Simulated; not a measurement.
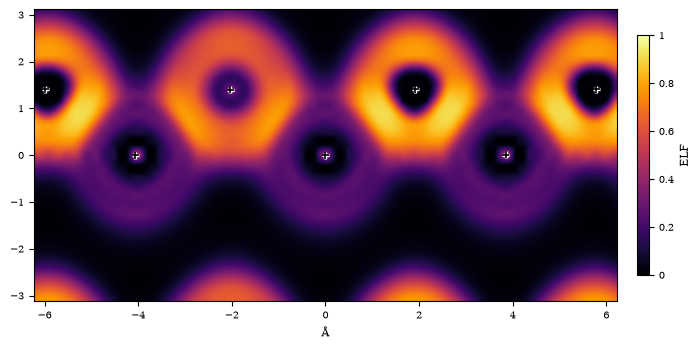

The electron localisation function on a plane through atoms (crosses mark nuclei in the plane).

The calculation used DFT PBE, scalar-relativistic, plane waves, PAW.

Candidates:
A. Ga6AsP5, a = 3.92 Å, b = 11.76 Å, c = 5.54 Å, α = 90.00°, β = 90.00°, γ = 90.00°. Space group Pmm2.
B. ZrS, a = 5.23 Å, b = 5.23 Å, c = 5.23 Å, α = 90.00°, β = 90.00°, γ = 90.00°. Space group Fm-3m.
C. FeCo3, a = 2.47 Å, b = 2.47 Å, c = 7.06 Å, α = 90.00°, β = 90.00°, γ = 90.00°. Space group P4/mmm; a structure from a database of computed crystals, not necessarily the ambient phase; spin-polarised.

Question: Which candidate gave the map?

Answer: Candidate A: Ga6AsP5 on the (100) plane of the conventional cell, which holds Ga, As and P. Ga–P (2.38 Å): the ELF peaks at about 0.90 in the valence shell of P, 0.9 Å from its nucleus, and is about 0.75 at the midpoint. Ga–As (2.47 Å): the ELF peaks at about 0.80 between the atoms; localised, covalent bonding.

Wall times: PBE single point (4 atoms), 72 s on one thread; PBE cell relaxation (2 runs, 2 to 12 atoms), 16 s to 2.7 min each on 1 to 2 threads. They ran on various AMD EPYC, Arm Neoverse and Intel Xeon processors. The times give a sense of scale, and aren't a controlled comparison. The hosts were shared, and the program was a development build.
